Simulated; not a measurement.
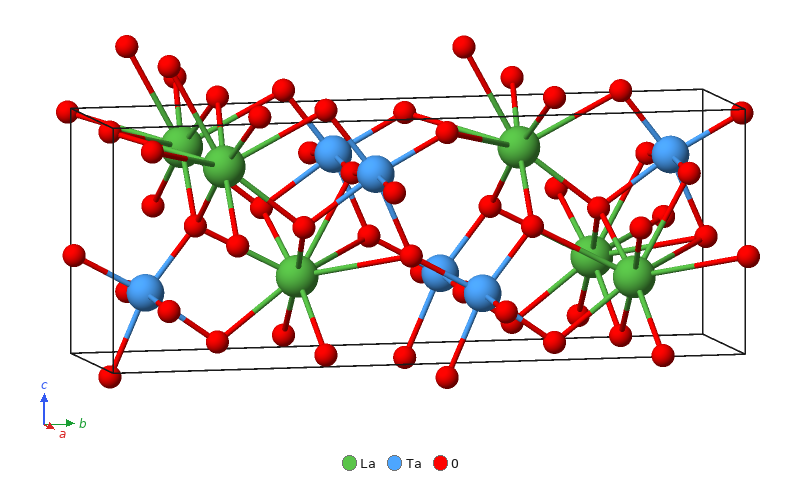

Drawn in the ball-and-stick manner and seen slightly off an axis. The wireframe shows the conventional unit cell. A few atoms beyond the faces are included.

LaTaO₄, space group Cmc2_1 (No. 36), a = 3.97 Å, b = 14.98 Å, c = 5.67 Å, α = 90.00°, β = 90.00°, γ = 90.00°.

Calculation details: DFT PBE, scalar-relativistic, plane waves, PAW; E_cut = 420 eV, k-points about 0.28 Å⁻¹ apart, Gaussian smearing of 0.05 eV, no spin polarisation.

**Metal or not?**

An insulator at this level, with a gap of 3.46 eV, indirect; the smallest direct gap is 3.63 eV.

**Give the pressure and its sign.**

The computed pressure is 0.0 GPa, close to zero.

Provenance: a structure as deposited in the Crystallography Open Database. Earlier steps of the study may have refined or changed the cell and positions. The program was used for an electronic-structure calculation on it.

The PBE single point behind this (12 atoms in its input) took 83 s of wall time on 4 threads of Arm Neoverse V2, with a peak memory of 1.4 GiB. The host was shared with other jobs. The program was a development build.
